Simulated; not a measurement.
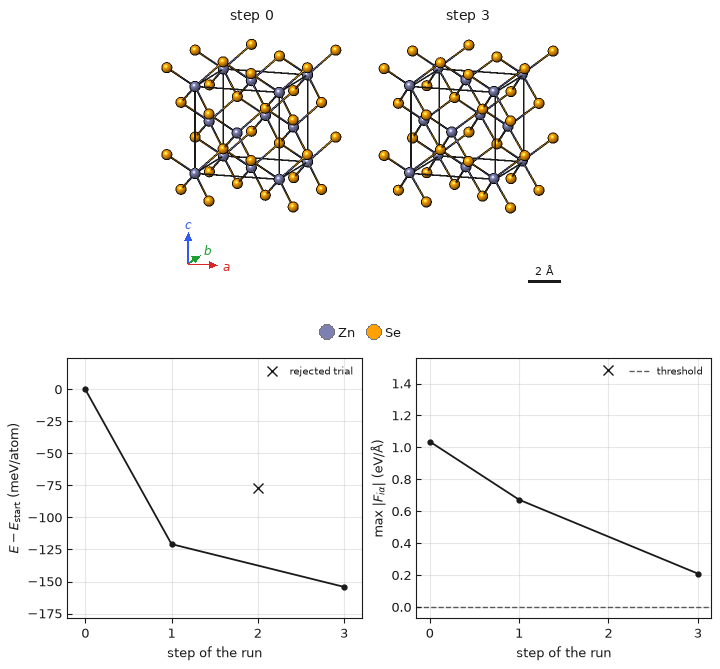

First and last geometry of a relaxation of crystalline ZnSe (set up in F-43m) (coarse preliminary run), with the history of the run. Style: ball-and-stick. Shown: the conventional cell (4 times the calculation's cell), slightly off an axis. Lengths and directions refer to the drawn axes.

Case: as before, with the keys of group rho set back to the reference's.

The calculation used an electronic-structure code, DFT r2SCAN, scalar-relativistic, plane waves, PAW. Set-up: plane-wave cutoff 500 eV; k-point mesh 3 × 1 × 1; occupations tetrahedron uncorrected; no spin polarisation; atoms relaxed in a fixed cell; force threshold 0.003 eV/Å; at most 5 steps.

**Did the run converge, and what did it change?**

The run was cut off at its time limit before the relaxation converged, so the last structure is only a point on the way. The largest moves, 0.12 Å, are those of Zn and Se atoms. Largest moves by element: Se 0.12 Å, Zn 0.12 Å. The cell doesn't change. Among the contacts that change: Se–Zn 2.453 → 2.214 Å, Se–Zn 2.453 → 2.543 Å. Bond angles that change, for instance: Se–Zn–Se 109.5° → 104.0°, Zn–Se–Zn 109.5° → 104.0°, Zn–Se–Zn 109.5° → 114.5°. The space group (tolerance 0.01 Å) goes from F-43m (No. 216) to R3m (No. 160). Over 2 accepted moves (3 points after the start) the energy falls by 154 meV per atom. The largest force component goes from 1 to 0.21 eV/Å. The line search rejected the trial step at point 2 of the run, counted from 0.

| step | E − E(0), meV/atom | largest force component, eV/Å | note |
| --- | --- | --- | --- |
| 0 | 0.00 | 1.0367 |  |
| 1 | -120.80 | 0.6724 |  |
| 2 | -77.05 | 1.4871 | rejected |
| 3 | -154.17 | 0.2098 |  |

The r2SCAN relaxation behind this (2 atoms in its input) was stopped at its time limit after 26 s of wall time on one thread (processor not recorded). Command: `dft run input.yaml --threads 1 --pin off --max-ram 1331MiB --backend cpu --events-out ev --progress --plain --runs-dir out`. The program was a development build.
